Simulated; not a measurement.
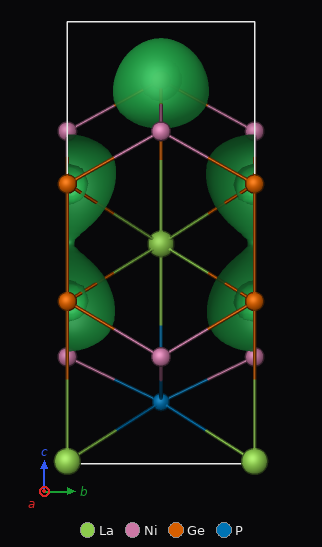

*La₂Ni₄Ge₃P. Density of the Kohn–Sham states from −10.5 to −7.5 eV about the Fermi level (a separate group of bands), scaled to one electron a cell: green surface at 0.02 1/Å³, in the conventional cell seen along the a axis.*

Space group P4mm; computed without spin polarisation. The cell comes from a database of computed structures, not from a measurement.

Computed with DFT PBE, scalar-relativistic, plane waves, PAW.

The plotted fields are those of the smooth pseudo-waves, so they aren't physical inside the PAW spheres.

Input

```
crystal:
  lattice:
    - [4.159826, 0.0, 0.0]
    - [0.0, 4.159826, 0.0]
    - [0.0, 0.0, 9.817086]
  atoms:
    - { symbol: La, position: [0.0, 0.0, 0.005548] }
    - { symbol: La, position: [0.5, 0.5, 0.497398] }
    - { symbol: Ni, position: [0.0, 0.5, 0.241869] }
    - { symbol: Ni, position: [0.5, 0.0, 0.752402] }
    - { symbol: Ni, position: [0.5, 0.0, 0.241869] }
    - { symbol: Ni, position: [0.0, 0.5, 0.752402] }
    - { symbol: Ge, position: [0.0, 0.0, 0.633119] }
    - { symbol: Ge, position: [0.0, 0.0, 0.367466] }
    - { symbol: Ge, position: [0.5, 0.5, 0.86814] }
    - { symbol: P, position: [0.5, 0.5, 0.139786] }
basis:
  ecutwfc: 420
  fft_grid_basis: typed
kpoints:
  mp_grid: { grid: [8, 8, 4] }
hamiltonian:
  xc: pbe
  pseudopotentials: { kind: paw }
scf:
  occupations: { method: gaussian, width: 0.05 }
  n_extra_bands: 10
output:
  forces: true
  stress: false
  eigenvalues: true
  bader: false
  write_density: false
  volumetric_format: npy
  band_densities:
    - { e_range: [-0.25, 0.25] }
    - { e_range: [-1.2, 0.0] }
    - { e_range: [0.0, 1.2] }
    - { e_range: [-5.55, -3.69] }
    - { e_range: [-3.69, -1.84] }
    - { e_range: [-10.5, -7.47] }
    - { e_range: [-11.77, -10.77] }
  dos:
    e_range: [-30, 8]
    de: 0.02
    method: { smearing: { sigma: 0.03, scheme: gaussian } }
    projected: { site_lists: { Ge: [Ge], La: [La], Ni: [Ni], P: [P] } }
checkpoint:
  read: start.run
  write: ck
  compress: false
  write_wavefunctions: false
  write_every: 100000
```

Run with:

```sh
dft run input.yaml --threads 2 --pin off --max-ram 4096MiB --backend cpu --events-out ev --progress --plain --runs-dir out
```

The picture shows the conventional cell (a = 4.16 Å, b = 4.16 Å, c = 9.82 Å, α = 90.00°, β = 90.00°, γ = 90.00°).

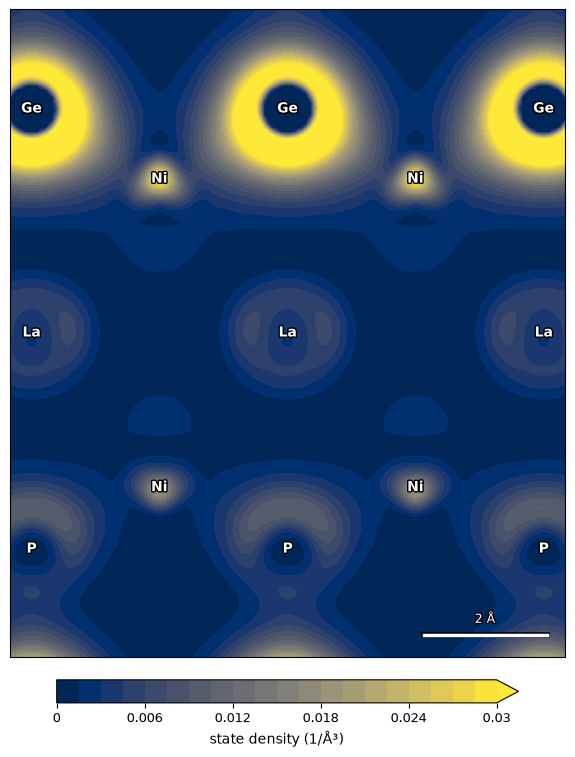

The same field as a map on the (010) plane of the conventional cell.

Describe these states.

Answer. Projected on a minimal set of atomic orbitals (Löwdin), they are Ge 4s (60 %), Ni 4s (10 %) and La 5d (10 %). In space (atomic cells sized by Bader volumes) the density divides as Ge about 65 %, Ni about 20 %, La little and P little. The group holds 6 electrons when full, in the cell of the calculation (10 atoms).

Cost: of two timed runs behind this (inputs of 10 atoms), the shorter took 2.1 min of wall time and the longer 2.9 min, on 2 threads of Arm Neoverse N1. The hosts were shared, and the program was a development build.
